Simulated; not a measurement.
CoPd₃

Input

```
crystal:
  lattice:
    - [3.85037485, 0.0, 0.0]
    - [0.0, 3.85037485, 0.0]
    - [0.0, 0.0, 3.85037485]
  atoms:
    - { symbol: Co, position: [0.0, 0.0, 0.0], spin: 2.2 }
    - { symbol: Pd, position: [0.0, 0.5, 0.5], spin: 0.3 }
    - { symbol: Pd, position: [0.5, 0.0, 0.5], spin: 0.3 }
    - { symbol: Pd, position: [0.5, 0.5, 0.0], spin: 0.3 }
basis:
  ecutwfc: 420
kpoints:
  mp_grid: { grid: [12, 12, 12] }
hamiltonian:
  xc: pbe
scf:
  occupations: { method: gaussian, width: 0.1 }
output:
  forces: true
  stress: true
  eigenvalues: true
  populations: true
  write_density: true
  write_potential: true
  elf: true
  volumetric_format: npy
magnetization:
  spin_polarized: true
relax:
  adjacent_minimum: "off"
  f_tol: 0.01
  max_steps: 80
  cell: { stress_tol: 0.05 }
```

Launched as:

```sh
dft run input.yaml --threads 1 --pin off --max-ram 2560MiB --backend cpu --events-out ev --progress --plain --runs-dir out
```

Below, planes, directions and counts refer to the conventional cell (a = 3.86 Å, b = 3.86 Å, c = 3.86 Å, α = 90.00°, β = 90.00°, γ = 90.00°).

The fields are those of the relaxed geometry.

Space group Pm-3m; a cell that goes back to a database of computed crystals (as listed there, or changed since), not necessarily the ambient phase; started from the database_221 prototype, which need not be the ambient phase; spin-polarised.

All numbers below come from an electronic-structure code, DFT PBE, scalar-relativistic, plane waves, PAW.

Core electrons are frozen (PAW), and the valence fields are smoothed inside the atomic spheres.

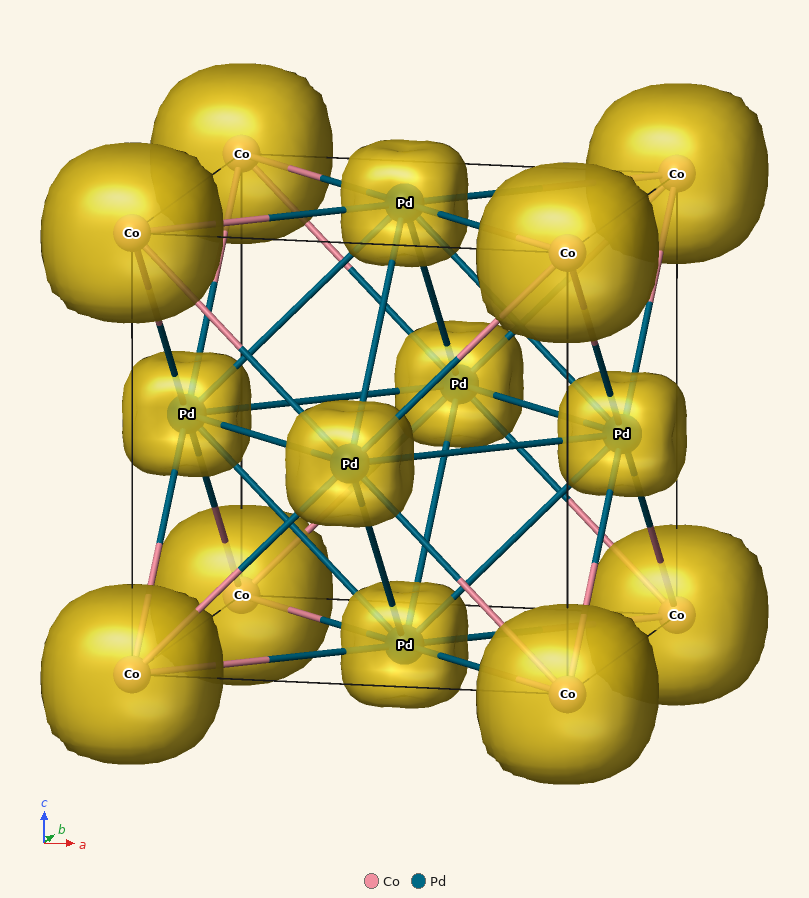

Figure 1. Isosurface of the spin density (up minus down) at +0.15 e/Å³ (yellow), seen slightly off an axis. Sticks mark near contacts.

Q: Describe the spin distribution.

A: The largest spin moments sit on Co: +2.1 μB in one cell of 4 atoms, with smaller moments on Pd (up to +0.37 μB): parallel main moments, as the calculation's own cell holds one site of this kind. The cell of the calculation (4 atoms) carries 3.1 μB of net spin moment.

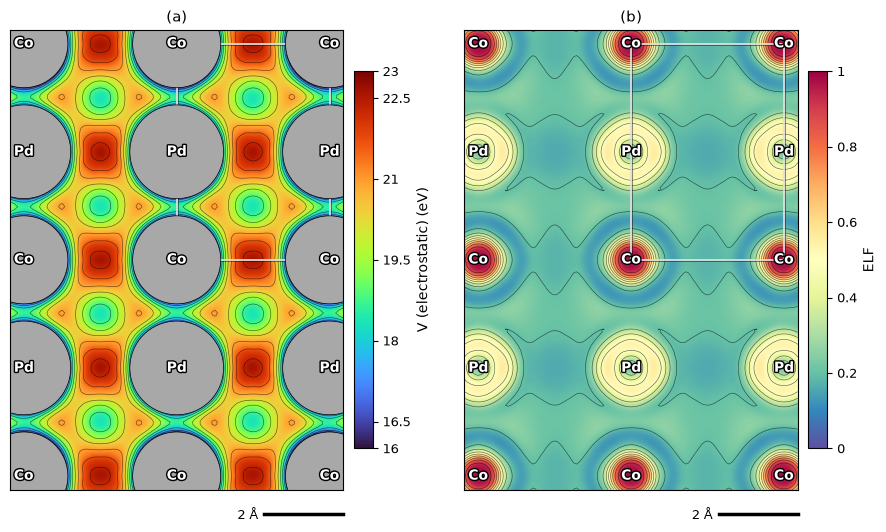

Figure 2. (a) electrostatic potential energy of an electron; (b) electron localisation function on the (110) plane of the conventional cell. Grey discs cover the atomic cores in the potential map.

Q: Describe what can be read from this map.

A:
- Atoms in the plane: Co and Pd.
- Co–Pd (2.73 Å): the ELF is about 0.25 at the midpoint (no shared electron pair shows on this line).
- The features right at Co and Pd lie inside the PAW spheres, where the map follows smoothed inner orbitals and isn't to be read closely.
- Outside the cores the potential energy rises away from the atoms and is highest about 1.9 Å from the nearest atoms; its zero is arbitrary.

Q: Does the calculation make it a metal, or give it a gap?

A: It is metallic or semimetallic at this level of theory: no gap opens.

The PBE cell relaxation behind this (4 atoms in its input) took 2.2 min (wall time) on one thread of Arm Neoverse V2, with a peak memory of 0.57 GiB. The host was shared, so the time is rough. The program was a development build.
